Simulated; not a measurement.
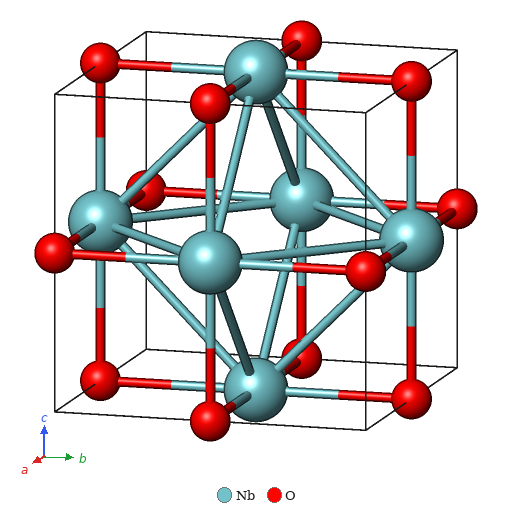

System: NbO, space group Pm-3m (No. 221). The picture shows the cell.

Starting cell:
```xyz
6
Lattice="4.2173 0.0000 0.0000 0.0000 4.2173 0.0000 0.0000 0.0000 4.2173" Properties=species:S:1:pos:R:3 pbc="T T T"
Nb    2.1087    0.0000    2.1087
Nb    2.1087    2.1087    0.0000
Nb    0.0000    2.1087    2.1087
O     0.0000    2.1087    0.0000
O     0.0000    0.0000    2.1087
O     2.1087    0.0000    0.0000
```

Input of one of the runs behind the figure:
```
crystal:
  lattice:
    - [4.21734723, 0.0, 0.0]
    - [0.0, 4.21734723, 0.0]
    - [0.0, 0.0, 4.21734723]
  atoms:
    - { symbol: Nb, position: [0.5, 0.0, 0.5] }
    - { symbol: Nb, position: [0.5, 0.5, 0.0] }
    - { symbol: Nb, position: [0.0, 0.5, 0.5] }
    - { symbol: O, position: [0.0, 0.5, 0.0] }
    - { symbol: O, position: [0.0, 0.0, 0.5] }
    - { symbol: O, position: [0.5, 0.0, 0.0] }
basis:
  ecutwfc: 500
kpoints:
  mp_grid: { grid: [8, 8, 8] }
hamiltonian:
  xc: r2scan
scf:
  occupations: { method: gaussian, width: 0.1 }
output:
  forces: true
  stress: true
  eigenvalues: true
```

Launched with:
```bash
dft run input.yaml --threads 1 --pin off --max-ram 2560MiB --backend cpu --events-out ev --progress --plain --runs-dir out
```

Calculation: energy, stress and cell of a relaxed crystal along a series of strains, atoms and what the cell freedom names relaxed within the symmetry; plane waves with PAW datasets, Γ-centred k mesh; energies extrapolated to zero smearing. Level: r2SCAN, no spin polarisation.

- wave cutoff: 500 eV
- k mesh: 8×8×8
- occupations: Gaussian
- smearing width: 0.1 eV
- strain kind: uniaxial along a
- cell freedom: lengths b and c free, angles held

What does the calculation give for the energy change against strain? The strain takes the values −3, −2, −1, 0, 1, 2, 3 %.

The energy rises on both sides of the starting structure, which is therefore the lowest of these points. The energy change is 20.56 meV/atom at strain −3 % and 16.23 meV/atom at 3 %; the lowest computed point is at strain 0 % (0.00 meV/atom). The solid is metallic at every point.

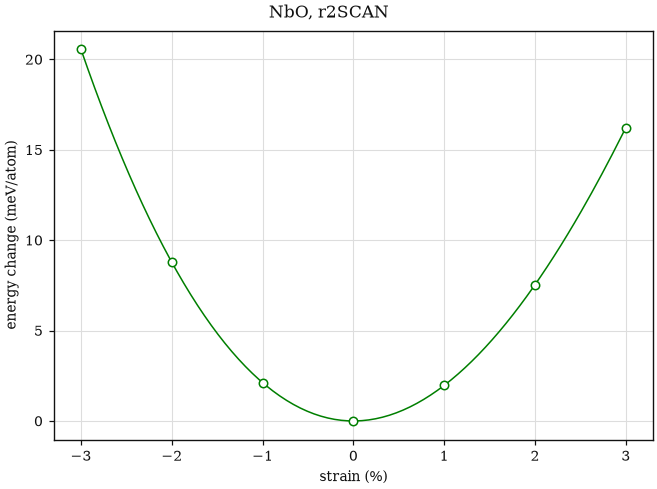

Limits of the calculation: no spin polarisation, a magnetic state may lie lower; odd electron count without spin.

Wall time of the runs with 6 atoms in the input: r2SCAN single point, 5.1 s; r2SCAN cell relaxation (6 runs), 37 to 41 s each. They ran on one thread of Intel Xeon 6975P-C (Granite Rapids). Each time covers all that its run computed. The hosts were shared, and the program was a development build.
